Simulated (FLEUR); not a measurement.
## A series of single points on Hg

System: Hg (I4/mmm, 1 atom in the cell).
Method: Kohn-Sham DFT of a periodic cell, PBE, all-electron, no spin polarisation (FLEUR MaX-R8.1 (later development tree)).

The 7 runs differ only in the geometry, by an even scaling of the cell at fixed fractional positions. The structure derives from a Materials Project entry.

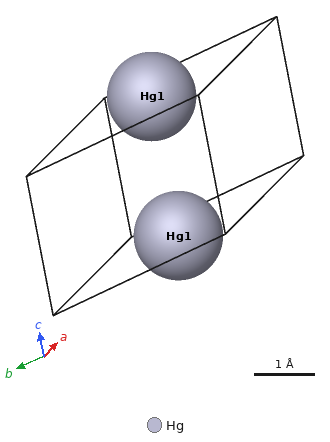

Figure 1. The structure of run 4 (spheres-only view of the cell of the calculation, seen at an oblique angle; atoms are numbered from 1 in the order of the input).

## Input of run 4
```
<?xml version="1.0" encoding="UTF-8" standalone="no"?>
<fleurInput fleurInputVersion="0.39">
   <comment>
      Hg                                                                                                  
   </comment>
   <calculationSetup>
      <cutoffs Kmax="4.1" Gmax="12.7" GmaxXC="12.7" numbands="0"/>
      <scfLoop itmax="60" minDistance="0.00001" maxIterBroyd="15" imix="Anderson" alpha="0.05" precondParam="0.0" spinf="2.0" sdNocoIR="T"/>
      <coreElectrons ctail="T" frcor="F" kcrel="0" coretail_lmax="0"/>
      <xcFunctional name="pbe" relativisticCorrections="F"/>
      <magnetism jspins="1"/>
      <soc l_soc="F" theta="0.0" phi="0.0" spav="F"/>
      <expertModes spex="0" secvar="F"/>
      <geometryOptimization l_f="T" forcealpha="1.0" forcemix="BFGS" epsdisp="0.0005" epsforce="0.0002"/>
      <ldaU l_linMix="F" mixParam="0.05" spinf="1.0"/>
   </calculationSetup>
   <cell>
      <bzIntegration valenceElectrons="20.0" mode="hist" fermiSmearingEnergy="0.00183747">
         <kPointListSelection listName="default-1"/>
         <!-- k-points included here -->
         <xi:include xmlns:xi="http://www.w3.org/2001/XInclude" href="kpts.xml"> </xi:include>
      </bzIntegration>
      <!-- symmetry operations included here -->
      <xi:include xmlns:xi="http://www.w3.org/2001/XInclude" href="sym.xml"> </xi:include>
      <bulkLattice scale="1.0">
         <bravaisMatrix>
            <row-1>   -3.5465178709640601     3.5465178709640601     3.6223117992985987</row-1>
            <row-2>    3.5465178709640601    -3.5465178709640601     3.6223117992985987</row-2>
            <row-3>    3.5465178709640601     3.5465178709640601    -3.6223117992985987</row-3>
         </bravaisMatrix>
      </bulkLattice>
   </cell>
   <atomSpecies>
      <species name="Mercury (Hg)" element="Hg" atomicNumber="80">
         <mtSphere radius="2.66" gridPoints="879" logIncrement="0.015"/>
         <atomicCutoffs lmax="11" lnonsphr="8"/>
         <electronConfig flipSpins="F">
            <coreConfig>(1s1/2) (2s1/2) (2p1/2) (2p3/2) (3s1/2) (3p1/2) (3p3/2) (4s1/2) (3d3/2) (3d5/2) (4p1/2) (4p3/2) (4d3/2) (4d5/2) (4f5/2) (4f7/2)</coreConfig>
            <valenceConfig>(5s1/2) (5p1/2) (5p3/2) (6s1/2) (5d3/2) (5d5/2)</valenceConfig>
         </electronConfig>
         <energyParameters s="6" p="6" d="5" f="5"/>
         <lo type="SCLO" l="0" n="5" eDeriv="0"/>
         <lo type="SCLO" l="1" n="5" eDeriv="0"/>
         <lo type="SCLO" l="1" n="5" eDeriv="1"/>
         <lo type="SCLO" l="2" n="5" eDeriv="2"/>
         <lo type="SCLO" l="3" n="5" eDeriv="2"/>
      </species>
   </atomSpecies>
   <atomGroups>
      <atomGroup species="Mercury (Hg)">
         <relPos label="                   1">1.000/2.000 1.000/2.000 .0000000000</relPos>
         <force calculate="T" relaxXYZ="TTT"/>
      </atomGroup>
   </atomGroups>
   <output dos="F" band="F" slice="F">
      <checks vchk="F" cdinf="F"/>
      <bandDOS minEnergy="-.5*Htr" maxEnergy="0.5*Htr" sigma="0.015" storeEVData="T"/>
      <vacuumDOS vacdos="F" integ="F" star="F" nstars="0" locx1="0.0" locy1="0.0" locx2="0.0" locy2="0.0" nstm="0" tworkf="0.0"/>
      <unfoldingBand unfoldBand="F" supercellX="1" supercellY="1" supercellZ="1"/>
      <plotting iplot="0" polar="F">
         <plot TwoD="T" vec1="  1.0  0.0  0.0" vec2="  0.0  1.0  0.0" vec3="  0.0  0.0  1.0" zero="  0.0  0.0  0.0" file="plot"/>
      </plotting>
      <chargeDensitySlicing numkpt="0" minEigenval="0.0" maxEigenval="0.0" nnne="0" pallst="F"/>
      <specialOutput eonly="F"/>
      <moessbauerParams electricFieldGradient="T" isomerShift="T" coreHyperfine="T" valenceHyperfine="T"/>
      <magneticCircularDichroism mcd="F" energyLo="-10.0" energyUp="0.0"/>
   </output>
  <!-- We include the file relax.xml here to enable relaxations (see documentation) -->
  <xi:include xmlns:xi="http://www.w3.org/2001/XInclude" href="relax.xml"> <xi:fallback/> </xi:include>
</fleurInput>
```

Command:
```bash
inpgen -f crystal.txt -profile fastHighL; fleur_MPI
```

Run 3 has the same physical settings and fractional positions; its lattice vectors (Å) are:
```
  -1.864141    1.864141    1.903980
   1.864141   -1.864141    1.903980
   1.864141    1.864141   -1.903980
```

## Results, with one run withheld

```csv
run,volume per atom (Å³),"free energy per atom, from the lowest run given (meV)"
1,25.385,30.13
2,25.925,21.66
3,26.465,?
4,27.006,9.40
5,27.546,5.12
6,28.086,2.03
7,28.626,0.00
```

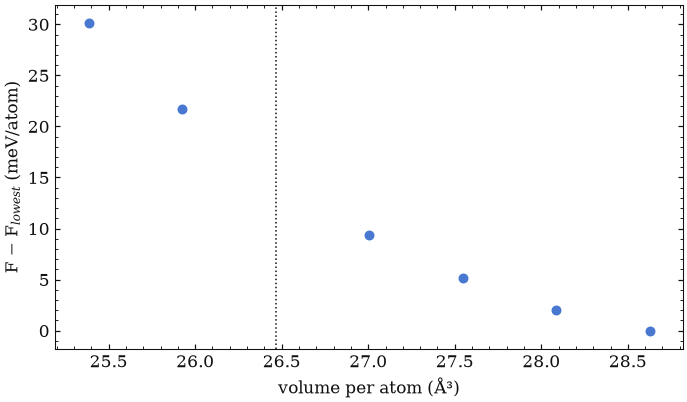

Figure 2. Free energy per atom of the runs given; the dotted line marks run 3.

What should run 3 give?

A cubic polynomial in V^(−2/3) (the Birch–Murnaghan form), fitted to the 6 runs given, misses them by at most 0.05 meV per atom. With x = V^(−2/3) − 0.11096 Å⁻², it reads F = 8.9171 + 3185.3 x + 2.4879e+05 x² + 8.3557e+05 x³ (meV per atom). At run 3 it gives 14.83 meV per atom, and the run itself gives 14.87. The fit has no minimum inside this range.

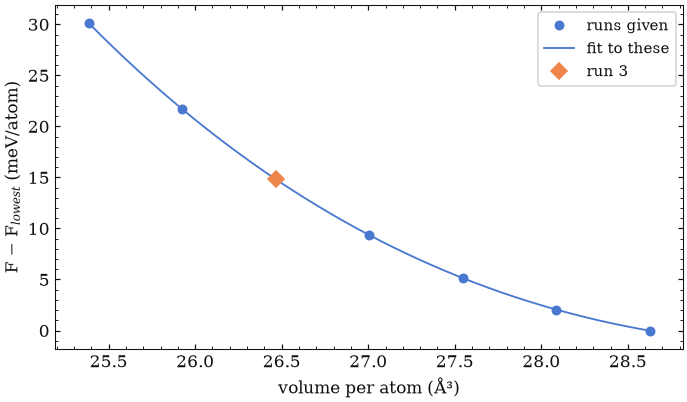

Figure 3. The fit and the withheld run.

## Output (run 3)
```
Welcome to FLEUR        (www.flapw.de)
      MaX-Release 8.1          (www.max-centre.eu)

 ========== k-point set info ==========
 Selected k-point list: default-1
 k-point list type: mesh
 10 x 10 x 10
 Number of k points: 102

 ------------Calculation Setup---------------------------
 Number of MPI-tasks      :            1
 Number of PE/node        :            1
 Number of OMP-threads    :            1
 Most efficient MPI parallelization for:
           1           2           3           6          17          34          51         102
 Additional eigenvalue parallelization possible
 Number of basis functions:          271
 Approximate size of matrices (H+S) per k-point:         0.001 GB
 --------------------------------------------------------

 Iteration:     1   Distance:      10.00563785 me/bohr^3

 Iteration:     2   Distance:       9.35192054 me/bohr^3

 Iteration:     3   Distance:       3.96219840 me/bohr^3

 Iteration:     4   Distance:       0.44518591 me/bohr^3

 Iteration:     5   Distance:       0.47047352 me/bohr^3

 Iteration:     6   Distance:       0.06699261 me/bohr^3

 Iteration:     7   Distance:       0.01530487 me/bohr^3

 Iteration:     8   Distance:       0.00684902 me/bohr^3

 Iteration:     9   Distance:       0.00081023 me/bohr^3

 Iteration:    10   Distance:       0.00069644 me/bohr^3

 Iteration:    11   Distance:       0.00005573 me/bohr^3

 Iteration:    12   Distance:       0.00000514 me/bohr^3

 ********************************************************************
 Run finished successfully
 Stop message:
   all done
 ********************************************************************
```

Notes: Spin–orbit coupling is left out, which matters for Hg.

Wall time of the runs: PBE equation of state (6 runs), 25 to 30 s each; PBE single point, 52 s. They ran on one thread of Arm Neoverse V1. This isn't a like-for-like benchmark. The hosts were shared, so the times are rough.
